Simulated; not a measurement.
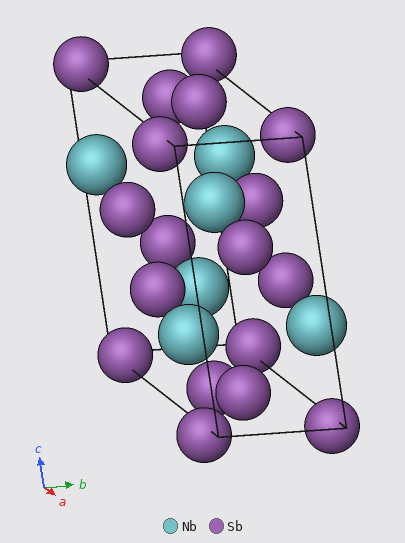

Spheres-only model, viewed slightly off an axis. One conventional unit cell is framed, with atoms on its boundary repeated.

NbSb2, space group C2/m (No. 12), a = 10.28 Å, b = 3.68 Å, c = 8.40 Å, α = 90.00°, β = 120.12°, γ = 90.00°.

The numbers come from DFT, LDA, plane waves, PAW, using 420 eV cutoff, k-points about 0.23 Å⁻¹ apart, Fermi-Dirac smearing of 0.02 eV, no spin polarisation.

> Is the electronic structure metallic or gapped?

A metal: bands cross the Fermi level.

> Which way would the volume go on relaxing?

The computed pressure is -5.2 GPa (stretched: it would shrink).

The structure was taken from a structure as deposited in the Crystallography Open Database. Earlier steps of the study may have refined or changed the cell and positions. A calculation with the program used it as input.

At this level of theory the cell isn't at rest (stretched, at -5 GPa), so its distances can differ from those at equilibrium, the more so the softer the solid.

Timing: the LDA single point behind this (6 atoms in its input) took 11 s of wall time on 4 threads of Arm Neoverse V1, with a peak memory of 0.72 GiB. The host was shared with other jobs. The program was a development build.
